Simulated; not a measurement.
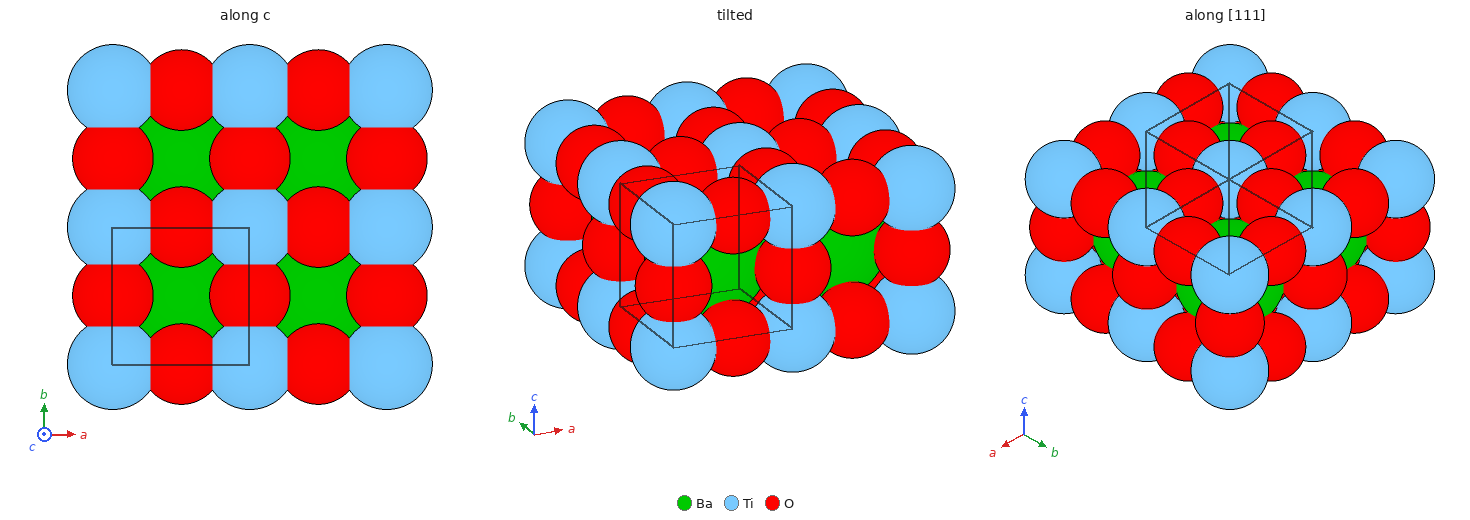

The structure above is drawn in space-filling style and viewed along the c axis, slightly off an axis and along [111]. 2×2×1 cells are drawn; the solid outline is the conventional unit cell.

State composition, symmetry and coordination.

- It has the composition BaTiO$_{3}$.
- Space group Pm-3m (No. 221), lattice primitive cubic.
- The arrangement is known as cubic perovskite.
- Content of the cell: 1 Ba, 1 Ti, 3 O (Z = 1).
- Around each Ba lie twelve O in a cuboctahedral arrangement. The Ti atoms are each bonded to six O in an octahedral arrangement. The O atoms are each bonded to four Ba and two Ti in a distorted octahedral arrangement.

Its origin is a structure listed in the Materials Project. Earlier steps of the study may have refined or changed the cell and positions. A calculation with the program used it as input.

At this level of theory the cell isn't at rest (compressed, at 60 GPa), so its distances can differ from those at equilibrium, the more so the softer the solid.

Run time: the run behind this (5 atoms in its input, 2 SCF iterations) took 13 s (wall time) on one thread of virtual AMD Turin (Zen 5), with a peak memory of 0.53 GiB. The host was shared, so the time is rough. The program was a development build.
